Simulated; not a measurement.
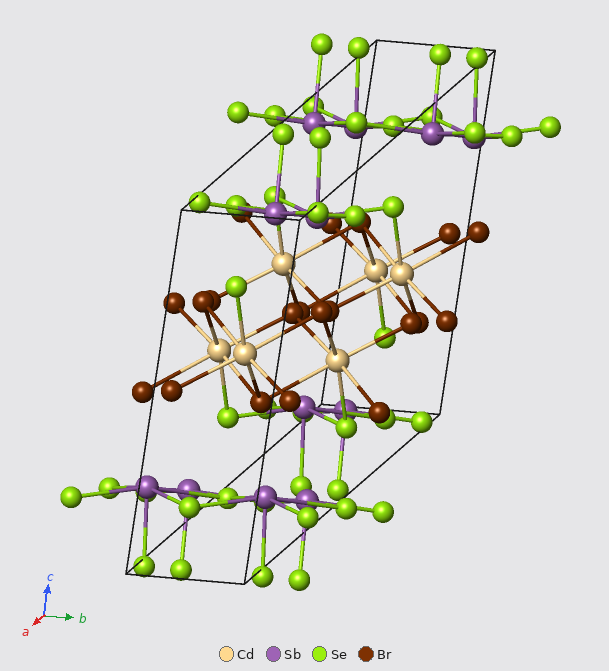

Crystal structure, ball-and-stick style, seen slightly off an axis. The conventional unit cell is outlined; an atom on or near a face, edge or corner is repeated at each equivalent position. Some atoms of the next cells are drawn as well.

CdSb2Se3Br2, space group C2/m (No. 12), a = 21.121 Å, b = 4.029 Å, c = 12.228 Å, α = 90.00°, β = 119.32°, γ = 90.00°. The initial geometry was a structure listed in the Materials Project. Earlier steps of the study may have refined or changed the cell and positions. An electronic-structure calculation with the program was run on it.

This one geometry was computed with an electronic-structure code (DFT, plane waves, PAW) at five levels of theory: r2SCAN, PBE0, HSE06, PBE with spin-orbit coupling and PBE.

### Which level gives the highest pressure at this volume, and what does that say about its equilibrium volume?

Highest: PBE with spin-orbit coupling (2.2 GPa) and PBE (2.1 GPa), which points to the largest equilibrium volume. Lowest, with the smallest volume: r2SCAN (0.9 GPa), PBE0 (0.4 GPa) and HSE06 (0.5 GPa). Levels within 0.5 GPa of each other can't be told apart.

### How does the band gap change with the level of theory?

PBE with spin-orbit coupling: a gap of 1.02 eV, indirect; PBE: a gap of 1.10 eV, indirect; r2SCAN: a gap of 1.34 eV, indirect; HSE06: a gap of 1.65 eV, indirect; PBE0: a gap of 2.26 eV, indirect.

### Collect the results in a table.

| level | cutoff (eV) | k-mesh of the run's cell | gap (eV) | pressure (GPa) |
| --- | --- | --- | --- | --- |
| r2SCAN | 500 | 6×6×4 | 1.34 | 0.9 |
| PBE0 | 420 | 4×4×2 | 2.26 | 0.4 |
| HSE06 | 420 | 4×4×2 | 1.65 | 0.5 |
| PBE with spin-orbit coupling | 420 | 6×6×4 | 1.02 | 2.2 |
| PBE | 420 | 6×6×4 | 1.10 | 2.1 |

Gaps are taken on the k-mesh, the band path or extra points of each run.

Time and hardware: 5 timed runs behind this (inputs of 16 atoms) took 17 s to 6.4 min of wall time each (median 20 s), on one NVIDIA H100 GPU, with 2 threads of AMD EPYC 7R13 (Zen 3). Of these: r2SCAN single point, 17 s; PBE band structure, 19 s; HSE06 single point, 6 min; PBE0 single point, 6.4 min. This isn't a like-for-like benchmark. The hosts were shared, so the times are rough. The program was a development build.
